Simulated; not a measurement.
HfO2

Input file:

```
crystal:
  lattice:
    - [4.9766103121, 0.0, 0.0]
    - [0.0, 5.0594324074, 0.0]
    - [0.0, 0.0, 4.7910416829]
  atoms:
    - { symbol: Hf, position: [0.22259082, 0.78179958, 0.27206794] }
    - { symbol: Hf, position: [0.72259082, 0.71820042, 0.72793206] }
    - { symbol: Hf, position: [0.77740918, 0.21820042, 0.27206794] }
    - { symbol: Hf, position: [0.27740918, 0.28179958, 0.72793206] }
    - { symbol: O, position: [0.18681532, 0.16364878, 0.10453462] }
    - { symbol: O, position: [0.68681532, 0.33635122, 0.89546538] }
    - { symbol: O, position: [0.81318468, 0.83635122, 0.10453462] }
    - { symbol: O, position: [0.31318468, 0.66364878, 0.89546538] }
    - { symbol: O, position: [0.0, 0.5, 0.48905445] }
    - { symbol: O, position: [0.5, 0.0, 0.51094555] }
    - { symbol: O, position: [0.0, 0.0, 0.57562499] }
    - { symbol: O, position: [0.5, 0.5, 0.42437501] }
hamiltonian:
  xc: pbe
  pseudopotentials: { kind: paw }
kpoints:
  mp_grid: { grid: [5, 5, 6] }
scf:
  occupations: { method: fermi_dirac, width: 0.05 }
output:
  forces: true
  stress: true
  eigenvalues: true
  write_density: true
  write_potential: true
  elf: true
  volumetric_format: npy
```

Run with:

```sh
dft run input.yaml --threads 4 --pin off --max-ram 11264MiB --backend cpu --events-out ev --progress --plain --runs-dir out
```

Below, planes, directions and counts refer to the conventional cell (a = 4.98 Å, b = 5.06 Å, c = 4.79 Å, α = 90.00°, β = 90.00°, γ = 90.00°).

Space group P2₁2₁2; a cell that goes back to a database of computed crystals (as listed there, or changed since), not necessarily the ambient phase; not relaxed (largest force 0.7 eV/Å); computed pressure about 30 GPa in this cell.

These are results of an electronic-structure code, Kohn-Sham DFT of a periodic cell, PBE, built-in PAW, not measurements.

Core electrons are frozen (PAW), and the valence fields are smoothed inside the atomic spheres.

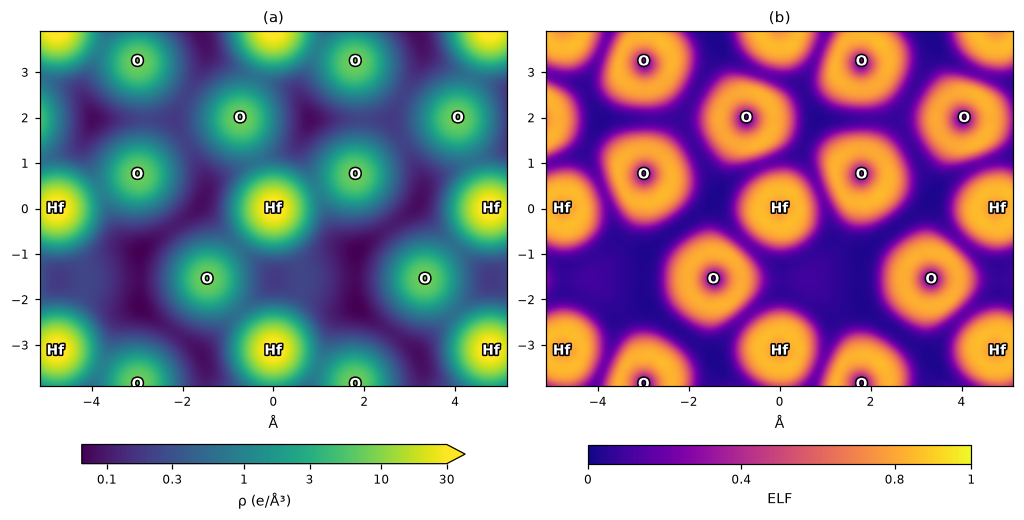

Figure 1. (a) valence electron density; (b) electron localisation function on the (11̄0) plane of the conventional cell.

Interpret the plot.

Answer.
- Atoms in the plane: Hf and O.
- Hf–O (1.95 Å): the density is about 1.1 e/Å³ at the midpoint; the ELF peaks at about 0.80 in the valence shell of O, 0.6 Å from its nucleus, and drops to about 0.20 between the two atoms (no shared electron pair shows on this line).
- Hf–Hf (3.13 Å): the density is about 0.19 e/Å³ at the midpoint; the ELF is about 0.05 at the midpoint: no shared electron pair shows on this line.
- Hf–O (2.11 Å): the density is about 0.7 e/Å³ at the midpoint; the ELF peaks at about 0.85 in the valence shell of O, 0.6 Å from its nucleus, and drops to about 0.20 between the two atoms (no shared electron pair shows on this line).
- Between the atoms the lowest density in this plane is 0.07 e/Å³.
- The features right at Hf lie inside the PAW spheres, where the map follows smoothed inner orbitals and isn't to be read closely.

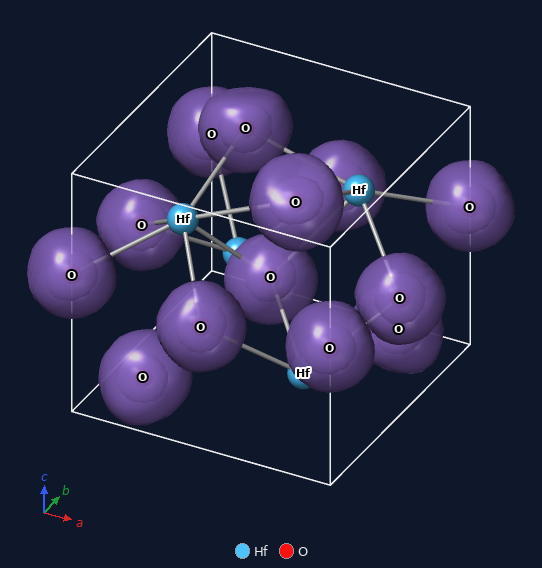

Figure 2. Isosurface of the ELF at 0.75 (purple), seen at an oblique angle. Only the valence region is drawn (cores and ρ < 0.01 e/Å³ removed). Sticks mark near contacts.

Identify the bonds, lone pairs and shells in this picture.

Answer. The ELF exceeds this value in eight regions wrapped around O (the valence shell of each), counted in one cell of 12 atoms. Any copies at cell faces, edges or corners count once.

Does the calculation make it a metal, or give it a gap?

Answer. It is gapped, with a Kohn–Sham gap of 4.0 eV on the k-point mesh (the band edges may lie off the mesh, which would make the gap smaller).

Time and hardware: the PBE single point behind this (12 atoms in its input) took 19 s of wall time on 4 threads of Arm Neoverse V1, with a peak memory of 0.69 GiB. The host was shared, and the program was a development build.
